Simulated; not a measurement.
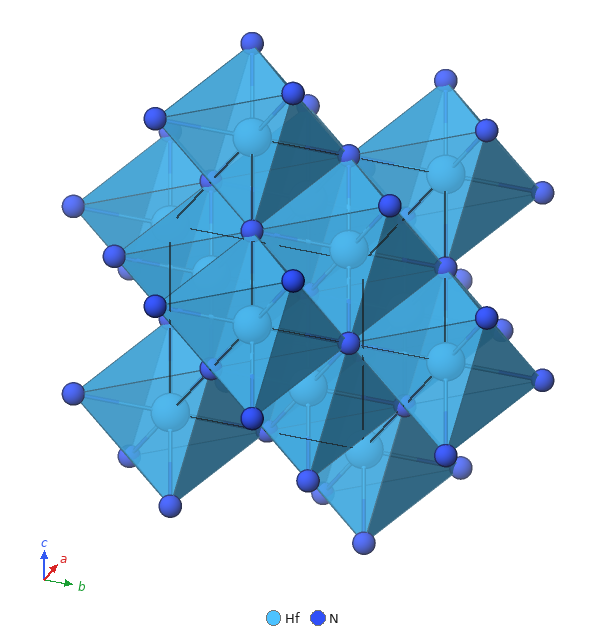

View from a general direction, drawn as a polyhedral model. The frame is the conventional unit cell; atoms at its boundary are shown with their periodic copies. Some atoms of the next cells are drawn as well.

HfN, space group Fm-3m (No. 225), a = 4.64 Å, b = 4.64 Å, c = 4.64 Å, α = 90.00°, β = 90.00°, γ = 90.00°.

The calculation: DFT PBE, scalar-relativistic, plane waves, PAW, with cutoff 420 eV, k-points about 0.15 Å⁻¹ apart, Gaussian smearing of 0.1 eV, no spin polarisation.

Question: What is the electronic character?

Answer: No gap: in this calculation bands cross the Fermi level.

Question: How far is the cell from zero pressure?

Answer: The computed pressure is -13.6 GPa (stretched: it would shrink).

Its origin is a structure based on an entry of the Crystallography Open Database. The cell was then strained or its atoms displaced on purpose. It was run through an electronic-structure code as a DFT input.

At this level of theory the cell isn't at rest (stretched, at -14 GPa), so its distances can differ from those at equilibrium, the more so the softer the solid.

Time and hardware: a run of the PBE single point behind this (2 atoms in its input) took 1.6 s on one thread of AMD EPYC 9R45 (Zen 5), with a peak memory of 0.41 GiB. Command: `dft run input.yaml --threads 1 --pin off --max-ram 2560MiB --backend cpu --events-out ev --progress --plain --runs-dir out`. The host was shared with other jobs. The program was a development build.
